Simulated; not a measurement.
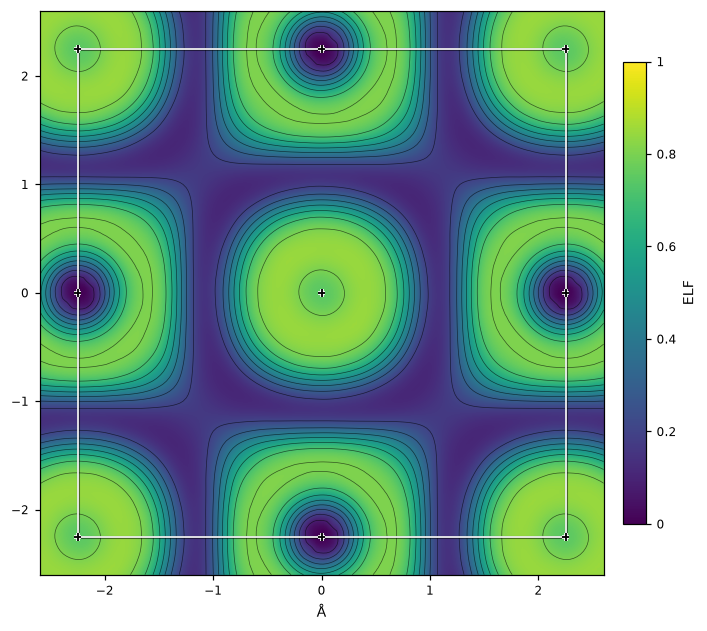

The electron localisation function on a plane through atoms (crosses mark nuclei in the plane).

Method: DFT PBEsol, scalar-relativistic, plane waves, PAW.

Candidates:
A. CoO, a = 3.04 Å, b = 3.04 Å, c = 6.70 Å, α = 90.00°, β = 90.01°, γ = 120.00°. Space group R-3m; spin-polarised.
B. HfN, a = 4.50 Å, b = 4.50 Å, c = 4.50 Å, α = 90.00°, β = 90.00°, γ = 90.00°. Space group Fm-3m; a cell that goes back to a database of computed crystals (as listed there, or changed since), not necessarily the ambient phase; computed without spin polarisation.
C. MoSe, a = 5.08 Å, b = 5.08 Å, c = 5.08 Å, α = 90.00°, β = 90.00°, γ = 90.00°. Space group Fm-3m; started from the rock salt prototype, which need not be the ambient phase; computed pressure about 7 GPa in this cell; the program warned that a starting moment wasn't kept; spin-polarised, but the moments vanished.

Which candidate gave the map?

Answer. Candidate B: HfN on the (001) plane of the conventional cell, which holds Hf and N. Hf–N (2.25 Å): the ELF peaks at about 0.80 in the valence shell of N, 0.6 Å from its nucleus, and drops to about 0.15 between the two atoms (no shared electron pair shows on this line). Hf–Hf (3.18 Å): the ELF is about 0.15 at the midpoint; no localised pair shows between them.

Wall time of the runs: PBEsol single point (4 atoms), 1.8 min on one thread; PBEsol cell relaxation (2 runs, 2 atoms), 22 s to 5.9 min each on 1 to 2 threads. They ran on various AMD EPYC, Arm Neoverse and Intel Xeon processors. This isn't a like-for-like benchmark. The hosts were shared with other jobs. The program was a development build.
